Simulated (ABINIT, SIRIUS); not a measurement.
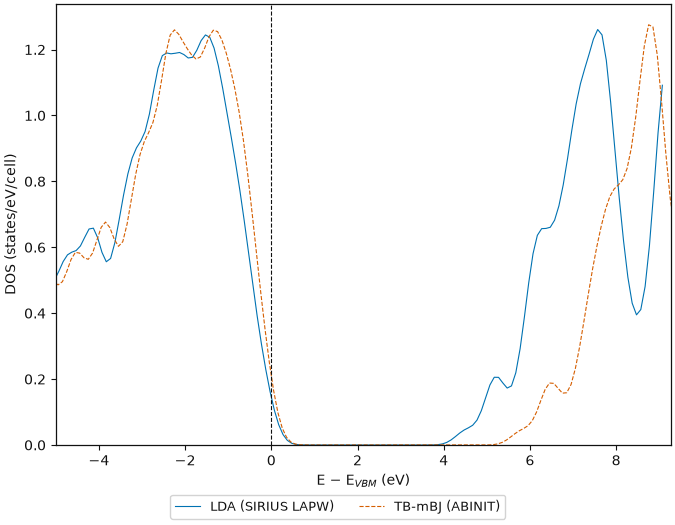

Total densities of states of rocksalt AlN, space group Fm-3m, 2 atoms in the primitive cell (cubic a = 4.069 Å), by two methods on the same cell. The DOS curves are built from the levels of the k mesh with Gaussians 0.55 eV wide, which also blur the band edges; ripples of that width can come from the mesh. Each is counted from its own valence-band top.

### How do the methods compare?

LDA (SIRIUS LAPW) gives a gap of 4.28 eV and TB-mBJ (ABINIT) gives a gap of 5.52 eV. No single filled peak stands out in both curves.

Settings. LDA (SIRIUS LAPW): all-electron FP-LAPW, no spin polarisation, no spin-orbit coupling, 11×11×11 k mesh, Fermi-Dirac smearing of 0.05 eV (SIRIUS 7.12.0). TB-mBJ (ABINIT): JTH PAW LDA v2.0, no spin polarisation, no spin-orbit coupling, 11×11×11 k mesh, 844 eV cutoff, Fermi-Dirac smearing of 0.05 eV (ABINIT).

Gaps are the smallest over all k points computed. The two runs differ in program as well. The mesh misses the band edges, which the band path finds closer together. The usual form of AlN is wurtzite. LDA, GGA and most meta-GGA functionals understate gaps. TB-mBJ (ABINIT): the constant c of TB-mBJ comes from the pseudo density here, which moves gaps by up to 0.3 eV between sets of potentials. TB-mBJ (ABINIT): the PAW data sets were made with another functional.

Wall-clock times with 2 atoms in the input: TB-mBJ band structure in ABINIT, 3.8 min on one thread of Arm Neoverse V1. The hosts were shared with other jobs.
